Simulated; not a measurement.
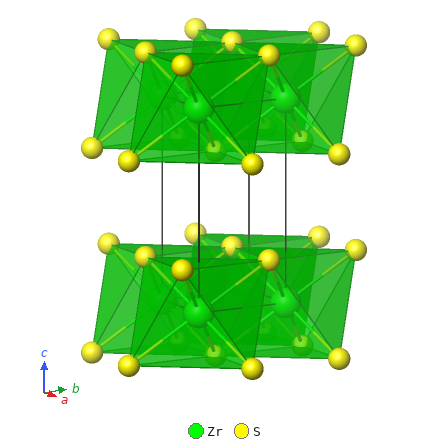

System: ZrS₂, space group P-3m1 (No. 164). The picture shows the cell.

The given structure:
```
CELL_PARAMETERS angstrom
3.62783 0.00000 0.00000
-1.81392 3.14179 0.00000
0.00000 0.00000 5.88570
ATOMIC_POSITIONS crystal
Zr 0.00000 0.00000 0.00000
S 0.33333 0.66667 0.24682
S 0.66667 0.33333 0.75318
```

How it was computed, with an electronic-structure code: all atoms of one element of a crystal moved along a line, all else fixed, by plane-wave density functional theory with PAW datasets, free energies less that of the undisturbed cell; scalar-relativistic. Level: PBEsol, no spin polarisation.

- wave cutoff: 420 eV
- k mesh: 9×9×6
- occupations: Gaussian
- smearing width: 0.05 eV
- k shift: (0, 0, 0) (mesh steps)
- start: relaxed
- moved element: S
- direction: (0, −0.8217, −0.5699) (Cartesian unit vector)

Describe the result: the energy change and force along the direction (sum over moved atoms) against displacement. The displacement takes the values −0.500, −0.250, 0.000, 0.375 Å.

The energy rises on both sides of the starting structure, which is therefore a minimum along this path. The energy change is 1.71 eV/cell at displacement −0.500 Å and 0.77 eV/cell at 0.375 Å; the lowest computed point is at displacement 0.000 Å (0.00 eV/cell), and no other minimum shows among the points. The force along the direction (sum over moved atoms) falls from 9.8 eV/Å at displacement −0.500 Å to −5.5 eV/Å at 0.375 Å, and changes sign near 0.00 Å.

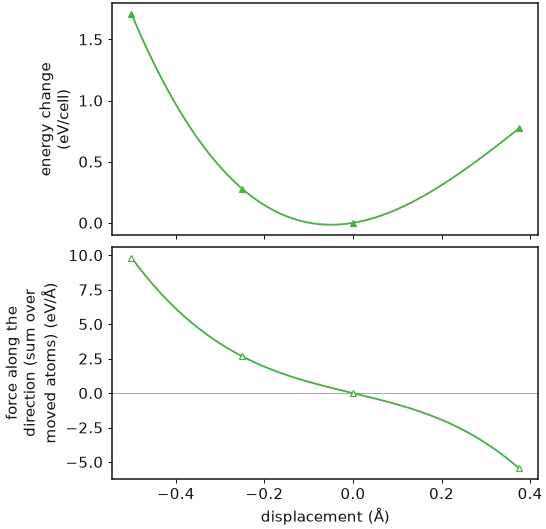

Caveats: odd k mesh can miss points on the zone edge.

Time and hardware: 4 of the runs behind this (PBEsol single point; inputs of 3 atoms) took 5.3 to 20 s of wall time each, on one thread (processor not recorded). The program was a development build.
